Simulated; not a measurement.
Single-point calculation of IrO₂

- system: IrO₂ (P4₂/mnm, 6 atoms in the cell)
- method: DFT PBE, scalar-relativistic, plane waves, PAW, no spin polarisation

The structure derives from an entry of the Crystallography Open Database. It belongs to a series of runs on one base structure; here: the database's cell and atoms. Figures and captions count atoms from 1; the log counts them from 0 in places.

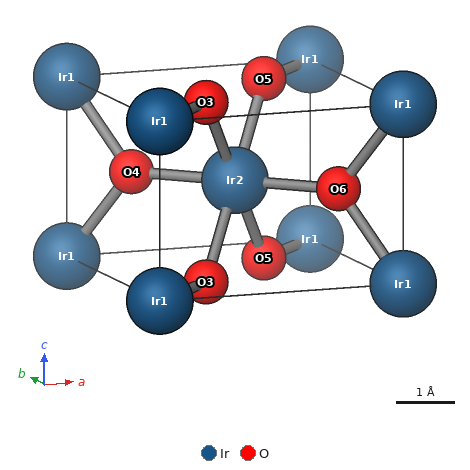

*The input geometry (ball-and-stick view of the cell of the calculation, seen slightly off an axis; atoms are numbered from 1 in the order of the input).*

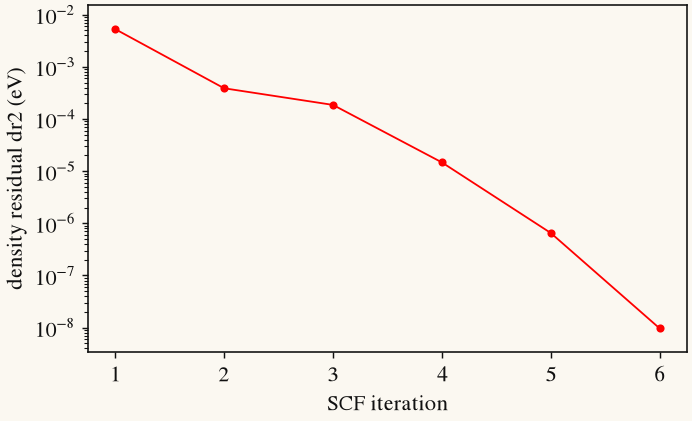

*Convergence of the self-consistent field: density residual dr2 against the SCF iteration.*

The residual falls at every step.

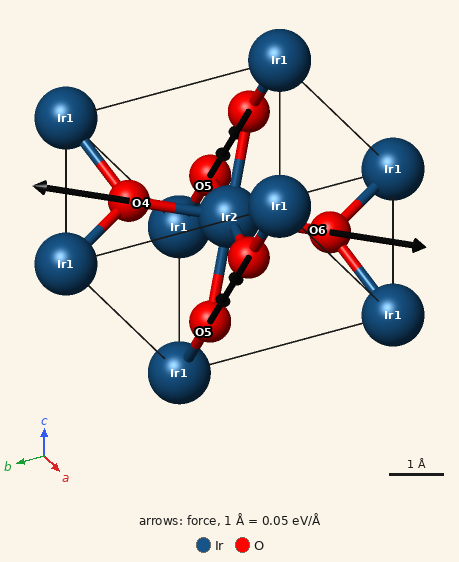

*Forces on the atoms as black arrows (ball-and-stick view of the cell of the calculation, seen at an oblique angle; atoms are numbered from 1 in the order of the input).*

The largest act on all 4 O atoms (0.09 eV/Å). The geometry is not a stationary point of this energy.

The input that produced these results follows, with the program's output.

The input:
```yaml
crystal:
  lattice:
    - [4.5051, 0.0, 0.0]
    - [0.0, 4.5051, 0.0]
    - [0.0, 0.0, 3.1586]
  atoms:
    - { symbol: Ir, position: [0.0, 0.0, 0.0] }
    - { symbol: Ir, position: [0.5, 0.5, 0.5] }
    - { symbol: O, position: [0.3077, 0.3077, 0.0] }
    - { symbol: O, position: [0.1923, 0.8077, 0.5] }
    - { symbol: O, position: [0.6923, 0.6923, 0.0] }
    - { symbol: O, position: [0.8077, 0.1923, 0.5] }
basis:
  ecutwfc: 420
kpoints:
  mp_grid: { grid: [8, 8, 12] }
hamiltonian:
  xc: pbe
scf:
  occupations: { method: gaussian, width: 0.1 }
output:
  forces: true
  stress: true
  eigenvalues: true
  populations: true
```

Launched with:
```bash
dft run input.yaml --threads 2 --pin off --max-ram 5120MiB --backend cpu --events-out ev --progress --plain --runs-dir out
```

Log:
```
Engine: dft, x86_64-unknown-linux-gnu
Pseudopotentials: kind: paw
Pseudopotential: Ir, paw, valence charge 17, recommended cutoff 420 eV (normal), Ir.paw
Pseudopotential: O, paw, valence charge 6, recommended cutoff 420 eV (normal), O.paw
Functional definition: PBE
  parameter kappa = 0.804
  parameter beta = 0.06672455060314922
  exchange = pbe_x(kappa = kappa, mu = beta*pi^2/3)
  correlation = pbe_c(beta = beta)
Crystal: 6 atoms, lattice volume = 64.107 Å³
Basis set: ecut = 420 eV, 1243 PW (Γ), exchange–correlation on 64×64×48 points (8 copies of the dense FFT grid, shifted against one another)
Bands: 35, of which v1, the nominal top of the filled ones, is band 29 counted from 1 (28 counted from 0)
Symmetry: 16 space group operations
Space group: P42/mnm (ITA 136), of the structure as read, at distance tolerance 4.0e-5 Å
k-points: 105 of 768
Non-local potential: Ir, projectors of the file, l = 0: 3, l = 1: 2, l = 2: 2, l = 3: 1
Non-local potential: O, projectors of the file, l = 0: 2, l = 1: 2, l = 2: 1
PAW form: soft (Blöchl's): semilocal exchange-correlation on the pseudo side does not see the compensation charge
PAW one-centre angular grid: Ir, 590 points (default); XC on 64 Gauss nodes
PAW one-centre angular grid: O, 110 points (default); XC on 64 Gauss nodes
Initial density: superposition of atomic densities (neutral atoms: chi_scale 0, normalization atom), corrected by the library's trained network
Initial wavefunctions: pseudopotential atomic-orbital guess
Functional: x = pbe(κ = 0.804, μ = 0.2195149727645171), c = pbe(β = 0.06672455060314922)
SCF iter   1: F=—  HF=-26135.241842 eV  |F-HF|=—  |Δ(HF+E_count)|=         —  Δρ=3.58e-3  dr2=5.29e-3  ethr=1.77e-3  ⟨swp⟩=5.7  Hψ=13851  notcnv=0  defer=5
preconditioner: auto → LDOS  [metal: Δε(μ)=0.001 eV  Ē_g=11.063 eV  σ=0.100 eV  W_gap=0.01  n_scr=18 (ndim 8)  ℏωp=30.1 eV  f_vac=0.033  D(μ)=2.51/eV (n_scr^D=18)  β→1.0]
SCF iter   2: F=—  HF=-26135.244159 eV  |F-HF|=—  |Δ(HF+E_count)|=   2.32e-3  Δρ=1.39e-3  dr2=3.88e-4  ethr=9.12e-6  ⟨swp⟩=2.0  Hψ=6731  notcnv=0  defer=5
SCF iter   3: F=—  HF=-26135.244155 eV  |F-HF|=—  |Δ(HF+E_count)|=   4.15e-6  Δρ=5.25e-4  dr2=1.86e-4  ethr=6.68e-7  ⟨swp⟩=2.0  Hψ=6158  notcnv=0  defer=5
SCF iter   4: F=—  HF=-26135.244119 eV  |F-HF|=—  |Δ(HF+E_count)|=   3.60e-5  Δρ=1.93e-4  dr2=1.47e-5  ethr=3.20e-7  ⟨swp⟩=2.5  Hψ=5435  notcnv=0  defer=5
SCF iter   5: F=—  HF=-26135.244012 eV  |F-HF|=—  |Δ(HF+E_count)|=   1.07e-4  Δρ=3.65e-5  dr2=6.51e-7  ethr=2.53e-8  ⟨swp⟩=2.7  Hψ=6121  notcnv=0  defer=5
SCF iter   6: F=-26135.244012 eV  HF=-26135.244012 eV  |F-HF|=5.76e-9  |Δ(HF+E_count)|=   6.49e-8  Δρ=5.31e-6  dr2=9.64e-9  ethr=1.72e-10  ⟨swp⟩=7.9  Hψ=14688  notcnv=0
SCF 1 converged in 6 iterations: F = -26135.244012 eV  dr2 = 9.64e-9
  greatest PAW one-centre occupation: 1.000 electrons in one spin orbital (limit 2), on the Ir atom at site 0 (counted from 0), in its partial waves of l = 0
SCF converged after 6 iterations
Free energy (F): -26135.244012 eV
Harris-Foulkes:  -26135.244012 eV  (|F-HF|=5.76e-9)
Internal energy: -26135.231525 eV  (E = F + TS)
E sigma→0 (E₀):  -26135.237769 eV
Entropy (-TS):   -0.012487 eV (-2.081 meV/atom)
Fermi energy:    14.457363 eV
--- Per-component energies (eV) ---
  E_band       = -459.089709
  E_kinetic    = 1941.769736
  E_local      = -4461.807758  (includes V_loc(G=0)·N_el)
  E_nonlocal   = 339.116721
  E_hartree    = 1648.347808
  E_xc         = -825.496007
  E_vxc        = -969.556784  (∫ρ·V_xc dr)
  E_paw        = -19078.641084  (= ΣΔE_a)
  E_vpaw       = -605.312114  (= ΣTr[D̂ρ^β])
  E_aug_tail   = 0.010021  (compensation charges beyond the density's cutoff)
  E_ewald      = -5698.530962
  E_smearing   = -0.012487  (= −TS)
  E_closure    = -0.000000  (closes the sum)
  Σ components = -26135.244012   (vs F -26135.244012, Δ=0.00e0)
--- Forces (eV/Å), atoms counted from 1 ---
  atom   1  Ir     0.00000000    -0.00000000     0.00000000
  atom   2  Ir     0.00000000     0.00000000     0.00000000
  atom   3  O      0.06662676     0.06662676     0.00000000
  atom   4  O     -0.06662676     0.06662676     0.00000000
  atom   5  O     -0.06662676    -0.06662676     0.00000000
  atom   6  O      0.06662676    -0.06662676     0.00000000
  max |Σ_I F_I| component: 1.39e-17 eV/Å
--- Stress (GPa, compression-positive) ---
        4.569223       0.000000       0.000000
        0.000000       4.569223       0.000000
        0.000000       0.000000       5.796902
  P = ⅓ Tr σ = 4.9784 GPa (49.784 kbar)
--- Band table (eV; the first three rows and the last of 105) ---
  k-point 0: bands = ["-78.9145", "-78.9129", "-35.9132", "-35.9132", "-35.7927", "-35.7768", "-35.6499", "-35.6499", "-6.7733", "-5.5702", "-4.4919", "-4.4919", "4.6134", "4.8574", "6.4899", "6.4899", "6.5540", "9.2883", "9.5301", "9.5301", "10.8331", "11.4858", "11.4858", "11.8498", "12.0553", "12.0553", "12.1031", "12.1290", "12.2365", "15.2663", "15.7057", "18.6252", "18.6252", "18.6616", "20.2118"]
  k-point 1: bands = ["-78.9143", "-78.9128", "-35.9126", "-35.9126", "-35.8000", "-35.7845", "-35.6489", "-35.6489", "-6.7063", "-5.5328", "-4.5309", "-4.5309", "4.7103", "4.9279", "6.5361", "6.5361", "6.6257", "9.0063", "9.5978", "9.5978", "10.3705", "11.0138", "11.0138", "11.9920", "12.1603", "12.1674", "12.3226", "12.5273", "12.5273", "15.4340", "15.6335", "18.4301", "18.4301", "18.8751", "20.0632"]
  k-point 2: bands = ["-78.9137", "-78.9123", "-35.9110", "-35.9110", "-35.8194", "-35.8057", "-35.6462", "-35.6462", "-6.5158", "-5.4347", "-4.6355", "-4.6355", "4.9914", "5.1264", "6.6686", "6.6686", "6.8392", "8.3628", "9.5696", "9.7674", "9.7674", "10.3849", "10.3849", "11.6167", "12.3154", "12.4459", "12.5755", "13.1655", "13.1655", "15.4249", "15.8632", "17.9867", "17.9867", "19.2248", "19.8834"]
  k-point 104: bands = ["-78.9109", "-78.9109", "-35.9049", "-35.9049", "-35.8950", "-35.8950", "-35.6357", "-35.6357", "-5.2187", "-5.2187", "-5.1450", "-5.1450", "6.1892", "6.1892", "6.5960", "6.5960", "7.0431", "7.0431", "8.7236", "8.7236", "10.0940", "10.0940", "11.1933", "11.1933", "12.6785", "12.6785", "13.2364", "13.2364", "13.9628", "13.9628", "16.7456", "16.7456", "17.7430", "17.7430", "23.7274"]
--- Löwdin populations: 6 sites ---
  site symbol       q [e]
     0     Ir     15.5852
     1     Ir     15.5852
     2      O      6.6491
     3      O      6.6491
     4      O      6.6491
     5      O      6.6491
  spilling = 0.004019 (of n_electrons = 58.000000)
```

File populations.tsv:
```
# site	symbol	l	j	q
# orbitals = lowdin
# n_electrons = 58.000000
# spilling = 0.004019
0	Ir	0_5S	-	1.990872
0	Ir	0_6S	-	0.527518
0	Ir	1_5P	-	5.993779
0	Ir	2_5D	-	7.073010
1	Ir	0_5S	-	1.990872
1	Ir	0_6S	-	0.527518
1	Ir	1_5P	-	5.993779
1	Ir	2_5D	-	7.073010
2	O	0_2S	-	1.774338
2	O	1_2P	-	4.874798
3	O	0_2S	-	1.774338
3	O	1_2P	-	4.874798
4	O	0_2S	-	1.774338
4	O	1_2P	-	4.874798
5	O	0_2S	-	1.774338
5	O	1_2P	-	4.874798
```

Key numbers:

- outcome: converged
- space group (tolerance 0.01 Å): P4₂/mnm (136)
- electrons treated: 58
- free energy: −26135.2440 eV
- Fermi energy: 14.457 eV
- gap on the k-point mesh: none (metallic)
- pressure: 4.98 GPa
- largest force (length of the vector): 0.094 eV/Å
- hardware: 2 threads of Intel Xeon @ 2.50GHz (Skylake/Cascade Lake), 32 GiB of memory available, shared host
- wall time: 8.3 s (CPU time 16 s)
- peak memory: 0.52 GiB

Notes:

Spin–orbit coupling is left out, which matters for Ir.
